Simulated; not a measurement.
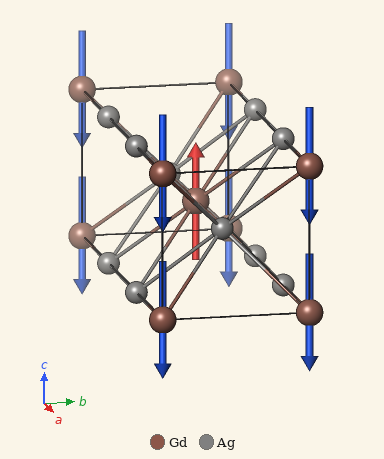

Structure drawing (ball-and-stick), viewed slightly off an axis. One simulation cell is outlined, and atoms on its boundary appear in each equivalent place. Arrows are the site magnetic moments above 0.25 μB; longer means larger, and red and blue are up and down (without spin-orbit coupling the axis itself is arbitrary).

This is a metastable state, 1 meV/atom above the lowest found for GdAg$_{2}$. Method used: DFT, PAW plane waves, PBE. It ran with 420 eV cutoff, Brillouin-zone sampling on a 2×5×5 mesh, Fermi-Dirac smearing of 0.042 eV, collinear spins.

Q: Describe the spin arrangement.

A: Antiferromagnetic (within this cell). Site moments: 1 Gd +7.0 μB and 1 Gd −7.0 μB. The net spin moment of the whole cell is 0.0 μB.

Note that this is a structure as deposited in the Crystallography Open Database, scaled to 98.6 % of the listed volume, and that it hasn't been relaxed. A calculation with the program used it as input.

Timing: the run behind this (6 atoms in its input) needed 2.1 min of wall time on one thread (processor not recorded). The program was a development build.
